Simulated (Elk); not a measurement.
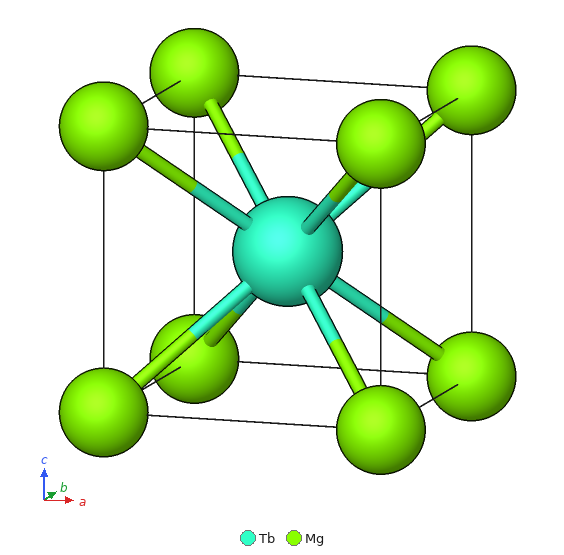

Drawn in the ball-and-stick manner and seen slightly off an axis. Atoms at the boundary of the conventional unit cell (the box) are drawn once for each face, edge or corner they touch.

### Work out the formula from the picture.

TbMg. The cell holds 1 Tb, 1 Mg, counting shared atoms by their share.

### Which Bravais lattice does it have?

Primitive cubic.

### What does the coordination shell of Tb look like?

Each Tb has eight Mg in a cubic arrangement.

### Does the bonding give isolated units, chains, sheets or a framework?

The bonds build a three-dimensional framework.

The cell started as a structure listed in the Materials Project. Earlier steps of the study may have refined or changed the cell and positions. It went into a calculation with Elk.

Cost: the Elk run behind this (2 atoms in its input) took 5.1 min (wall time) on one thread of Arm Neoverse N1. The command was `OMP_NUM_THREADS=1 elk`. The host was shared, so the time is rough.
